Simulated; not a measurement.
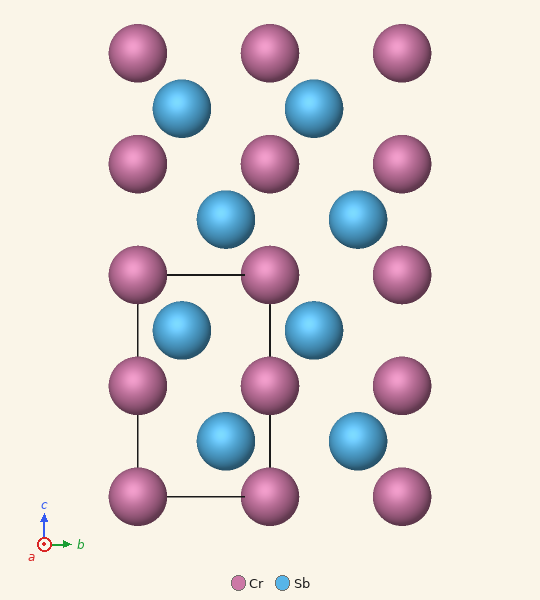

The picture looks along a close-packed row of the hexagonal mesh; c points upwards. Every atom sits on one of the three columns of the mesh; call them A, B, C in the order in which they first turn up. The sequence starts with the first layer at or above the cell's origin.

CrSb (space group P6_3/mmc, No. 194). Coordinates: the end point of a relaxation at fixed volume with DFT PBEsol, scalar-relativistic, plane waves, PAW.

**List the layers of one repeat.**

Cr(A) – Sb(B) – Cr(A) – Sb(C) (four layers in 5.81 Å).

**How are the Sb layers alone stacked?**

Sb layers alone: BC, the hexagonal close-packed type.

**Which positions between or in the Sb layers do the other atoms fill?**

Cr: two octahedral sites (per hexagonal cell).

Heights of the layers:

```json
{"layer": "1", "atoms (column)": "Cr(A)", "height (Å)": "0.00", "to next (Å)": "1.45"}
{"layer": "2", "atoms (column)": "Sb(B)", "height (Å)": "1.45", "to next (Å)": "1.45"}
{"layer": "3", "atoms (column)": "Cr(A)", "height (Å)": "2.91", "to next (Å)": "1.45"}
{"layer": "4", "atoms (column)": "Sb(C)", "height (Å)": "4.36", "to next (Å)": "1.45"}
```

Cost: the PBEsol fixed-volume relaxation behind this (4 atoms in its input) took 11 s of wall time on 4 threads (processor not recorded). The program was a development build.
